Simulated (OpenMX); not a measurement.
# Energy of Na along an even scaling of the cell

System: Na (Im-3m, 1 atom in the cell).
Method: Kohn-Sham DFT of a periodic cell, PBE, OpenMX 2013 PBE set, no spin polarisation (OpenMX 3.8.5).

The 7 runs differ only in the geometry, by an even scaling of the cell at fixed fractional positions. The structure derives from an entry of the Crystallography Open Database.

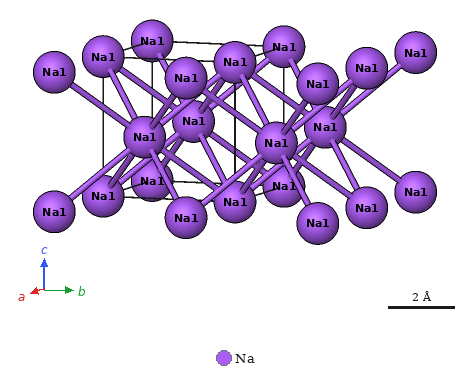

Figure 1. The structure of run 4 (ball-and-stick view of the cell 2 times as large as that of the calculation, set on its symmetry axes, repeated 2 × 2 × 1, seen slightly off an axis; atoms are numbered from 1 in the order of the input).

### Input of run 4
```
System.CurrrentDirectory             ./
System.Name                          Na
DATA.PATH                            ./DFT_DATA13
level.of.stdout                      1
level.of.fileout                     1
Species.Number                       1
<Definition.of.Atomic.Species
  Na  Na9.0-s3p2d1           Na_PBE13
Definition.of.Atomic.Species>

Atoms.Number                         1
Atoms.SpeciesAndCoordinates.Unit     FRAC
<Atoms.SpeciesAndCoordinates
    1  Na    0.0000000000    0.0000000000    0.0000000000   4.500  4.500
Atoms.SpeciesAndCoordinates>

Atoms.UnitVectors.Unit               Ang
<Atoms.UnitVectors
    -2.1410000000    2.1410000000    2.1410000000
     2.1410000000   -2.1410000000    2.1410000000
     2.1410000000    2.1410000000   -2.1410000000
Atoms.UnitVectors>

scf.XcType                           GGA-PBE
scf.SpinPolarization                 off
scf.ElectronicTemperature            580.226
scf.energycutoff                     260.0
scf.maxIter                          100
scf.EigenvalueSolver                 band
scf.Kgrid                            9 9 9
scf.Mixing.Type                      rmm-diisk
scf.Init.Mixing.Weight               0.05
scf.Min.Mixing.Weight                0.001
scf.Max.Mixing.Weight                0.3
scf.Mixing.History                   25
scf.Mixing.StartPulay                8
scf.criterion                        1.0e-8
scf.stress.tensor                    on
MD.Type                              nomd
```

Command:
```bash
openmx Na.dat -nt 1 > Na.std
```

Run 2 has the same physical settings and fractional positions; its lattice vectors (Å) are:
```
  -2.112064    2.112064    2.112064
   2.112064   -2.112064    2.112064
   2.112064    2.112064   -2.112064
```

### Results, with one run withheld

| run | volume per atom (Å³) | free energy per atom, from the lowest run given (meV) |
| --- | --- | --- |
| 1 | 36.901 | 3.36 |
| 2 | 37.686 | ? |
| 3 | 38.471 | 0.38 |
| 4 | 39.256 | 0.00 |
| 5 | 40.041 | 0.37 |
| 6 | 40.827 | 1.44 |
| 7 | 41.612 | 3.11 |

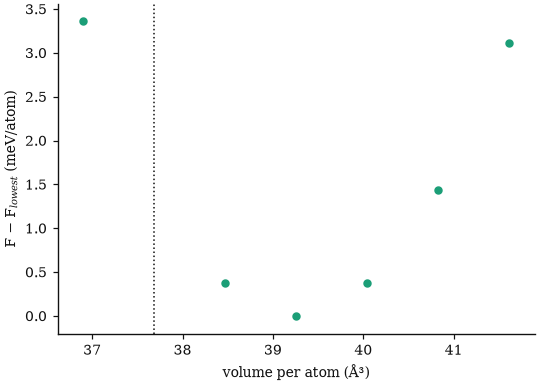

Figure 2. Free energy per atom of the runs given; the dotted line marks run 2.

What should run 2 give?

A cubic polynomial in V^(−2/3) (the Birch–Murnaghan form), fitted to the 6 runs given, misses them by at most 0.02 meV per atom. With x = V^(−2/3) − 0.08627 Å⁻², it reads F = 0.042076 − 174.41 x + 2.7271e+05 x² − 4.0303e+06 x³ (meV per atom). At run 2 it gives 1.47 meV per atom, and the run itself gives 1.35. The fit has its minimum at 39.245 Å³ per atom, where V d²F/dV² gives 7.31 GPa: the bulk modulus at this level, since symmetry fixes the shape and the positions.

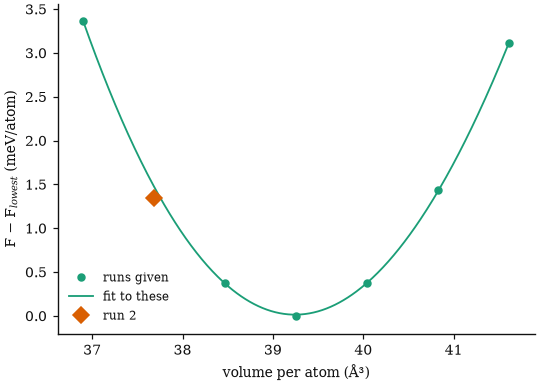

Figure 3. The fit and the withheld run.

### Some lines of the output (run 2)
```
[...]
  Cell_Volume =    254.318371289255 (Bohr^3)
        Total energy (Hartree) at MD = 1
   kloop=0
   kloop=1
   kloop=364
```

Notes: With a small basis of atomic orbitals these values can differ much from converged plane-wave results.

Time and hardware: 6 timed runs behind this (PBE single point) took 16 to 20 s of wall time each (median 18 s), on one thread of Arm Neoverse V2. The hosts were shared with other jobs.
